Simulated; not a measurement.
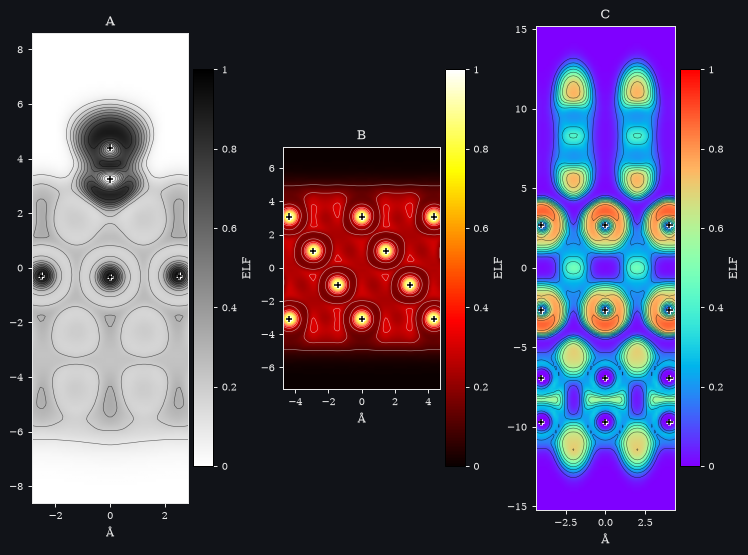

The electron localisation function of 3 systems, each on a plane through atoms (crosses mark nuclei in the plane).

The calculation used DFT PBE+D3(BJ), scalar-relativistic, plane waves, PAW.

System 1: Cu16CO (slab), the (100) plane of the calculation cell, a cut from vacuum to vacuum. Computed without spin polarisation.

```
CELL_PARAMETERS angstrom
5.03937 0.00000 0.00000
-2.51968 4.36422 0.00000
0.00000 0.00000 26.32194
ATOMIC_POSITIONS crystal
Cu 0.33333 0.16667 0.32292
Cu 0.33333 0.66667 0.32292
Cu 0.83333 0.16667 0.32292
Cu 0.83333 0.66667 0.32292
Cu 0.66667 0.33333 0.40108
Cu 0.66667 0.83333 0.40108
Cu 0.16667 0.33333 0.40108
Cu 0.16667 0.83333 0.40108
Cu 0.00000 0.50000 0.47760
Cu 0.99853 0.99927 0.47941
Cu 0.50073 0.50147 0.47941
Cu 0.50073 0.99927 0.47941
Cu 0.33475 0.66737 0.55872
Cu 0.33333 0.16667 0.55561
Cu 0.83263 0.66737 0.55872
Cu 0.83263 0.16525 0.55872
C 0.00000 0.50000 0.61311
O 0.00000 0.50000 0.65762
```

System 2: InSe (slab), the (010) plane of the calculation cell, a cut from vacuum to vacuum. 

```
CELL_PARAMETERS angstrom
4.03361 0.00000 0.00000
-2.01681 3.49321 0.00000
0.00000 0.00000 69.93026
ATOMIC_POSITIONS crystal
Se 0.00000 0.00000 0.34267
In 0.66667 0.33333 0.36113
In 0.66667 0.33333 0.40109
Se 0.00000 0.00000 0.41950
Se 0.66667 0.33333 0.46165
In 0.33333 0.66667 0.48001
In 0.33333 0.66667 0.51995
Se 0.66667 0.33333 0.53834
Se 0.33333 0.66667 0.58051
In 0.00000 0.00000 0.59889
In 0.00000 0.00000 0.63885
Se 0.33333 0.66667 0.65731
```

System 3: Cu (slab), the (110) plane of the calculation cell, a cut from vacuum to vacuum. Computed without spin polarisation.

```xyz
16
Lattice="5.0394 0.0000 0.0000 -2.5197 4.3642 0.0000 0.0000 0.0000 23.1719" Properties=species:S:1:pos:R:3 pbc="T T T"
Cu    1.2598    0.7274    8.4999
Cu    0.0000    2.9095    8.4999
Cu    3.7795    0.7274    8.4999
Cu    2.5197    2.9095    8.4999
Cu    2.5197    1.4547   10.5574
Cu    1.2599    3.6368   10.5574
Cu    0.0000    1.4547   10.5574
Cu   -1.2598    3.6368   10.5574
Cu   -1.2598    2.1821   12.6025
Cu    0.0000    0.0000   12.6025
Cu    1.2598    2.1821   12.6025
Cu    2.5197    0.0000   12.6025
Cu    0.0000    2.9095   14.6653
Cu    1.2598    0.7274   14.6653
Cu    2.5197    2.9095   14.6653
Cu    3.7795    0.7274   14.6653
```

Which map belongs to which system?

Answer. Panel A is system 1, Cu16CO: the plane holds Cu, C and O. C–O (1.17 Å): the ELF peaks at about 0.85 between the atoms. Panel B is system 3, Cu: the plane holds Cu. Cu–Cu (2.52 Å): the ELF is about 0.20 at the midpoint (no localised pair shows between them). Panel C is system 2, InSe: the plane holds In and Se. In–In (2.79 Å): the ELF reaches about 0.55 near the midpoint.

Wall times: PBE+D3(BJ) relaxation (2 runs, 16 to 18 atoms), 70 s to 2.6 min each on 4 threads of Arm Neoverse V1; PBE+D3(BJ) cell relaxation (12 atoms), 1.9 min on 8 threads of Intel Xeon Platinum 8488C (Sapphire Rapids). Launch command of the longest: `dft run input.yaml --threads 4 --pin off --max-ram 10240MiB --backend cpu --events-out ev --progress --plain --runs-dir out`. Each time covers all that its run computed. The hosts were shared, so the times are rough. The program was a development build.
